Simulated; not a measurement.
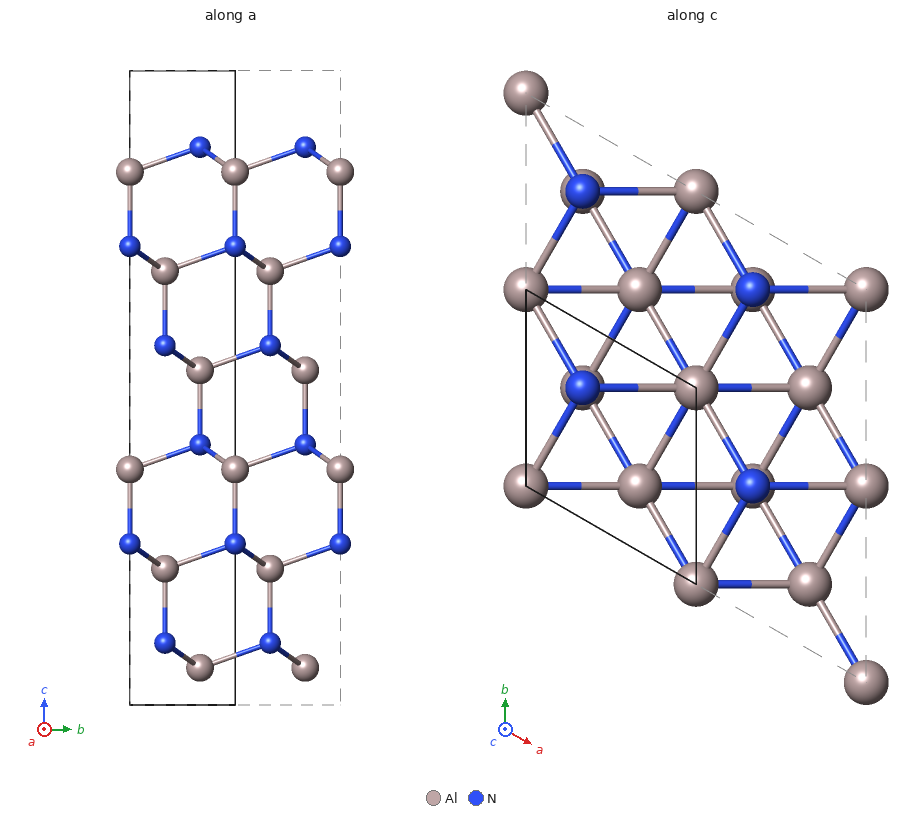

Ball-and-stick drawing of the structure, looking along the a axis and along the c axis. The structure is repeated 2×2×1 times; solid lines mark one conventional unit cell.

AlN, space group P3m1 (No. 156), a = 3.09 Å, b = 3.09 Å, c = 16.13 Å, α = 90.00°, β = 90.00°, γ = 120.00°.

Setup: DFT r2SCAN, scalar-relativistic, plane waves, PAW; a 500 eV plane-wave basis, k-points about 0.29 Å⁻¹ apart, Gaussian smearing of 0.05 eV, no spin polarisation.

> What is the band gap, if any?

A semiconductor at this level, with a gap of 1.10 eV on the k-mesh (the true edges may lie between mesh points, so the gap can be somewhat smaller).

> What pressure does the calculation give for this cell?

The computed pressure is -2.8 GPa (stretched: it would shrink).

Starting structure: a structure listed in the Materials Project. The crystal was then opened or pressed together across a cut. A calculation with the program used it as input.

At this level of theory the run's own cell isn't at rest (forces up to 2.3 eV/Å), so its distances can differ from those at equilibrium, the more so the softer the solid.

Timing: the r2SCAN single point behind this (12 atoms in its input) needed 3.6 s of wall time on 2 threads of AMD EPYC 9R45 (Zen 5), with a peak memory of 0.68 GiB. Command: `dft run input.yaml --threads 2 --pin off --max-ram 5120MiB --backend cpu --events-out ev --progress --plain --runs-dir out`. The host was shared, so the time is rough. The program was a development build.
